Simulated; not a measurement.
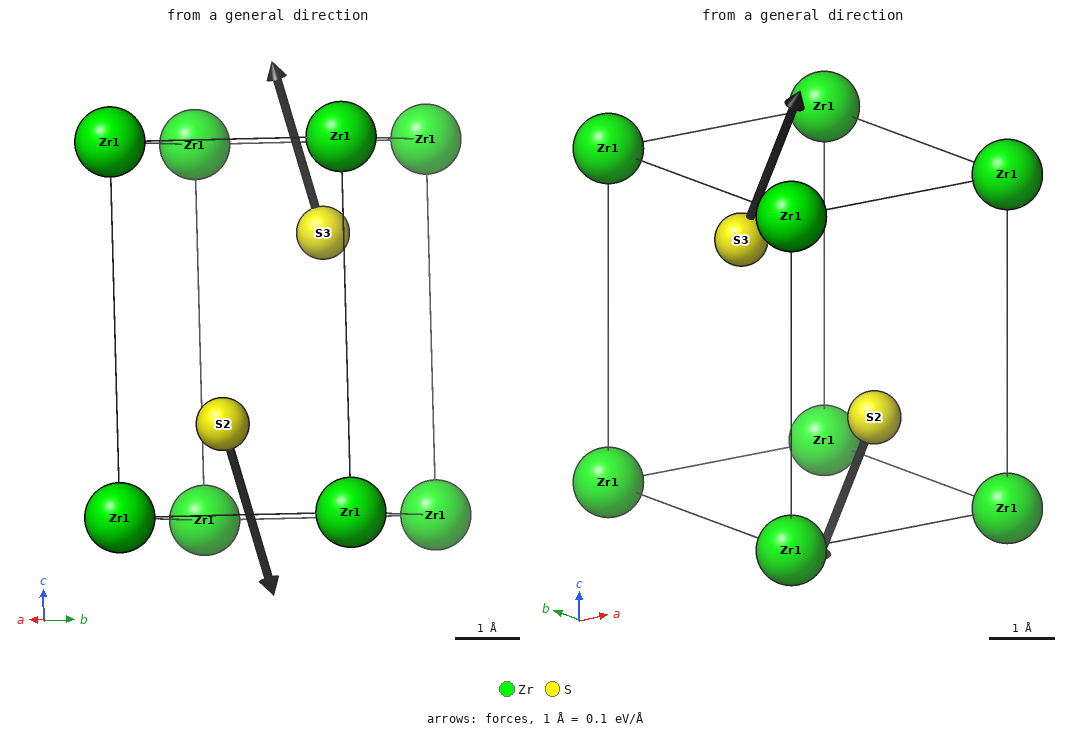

Crystal structure, spheres-only style, seen from two general directions. One cell (the run's own, in a reduced setting) is framed, with atoms on its boundary repeated. The arrows are the computed forces on the atoms.

System: ZrS$_{2}$. Results below were computed with an electronic-structure code, DFT PBEsol, scalar-relativistic, plane waves, PAW; the settings were a basis cut at 420 eV, k-points about 0.22 Å⁻¹ apart, Gaussian smearing of 0.05 eV, no spin polarisation.

> Is this an equilibrium geometry?

No. The atoms still feel forces of up to about 0.25 eV/Å, far above a usual threshold of 0.01 to 0.03 eV/Å.

> Which atom is pushed hardest?

S2 and S3, about 0.25 eV/Å.

It goes back to a structure as deposited in the Crystallography Open Database. The cell was then strained or its atoms displaced on purpose. It was run through an electronic-structure code as a DFT input.

Cost: the PBEsol single point behind this (3 atoms in its input) needed 11 s (wall time) on one thread (processor not recorded). The program was a development build.
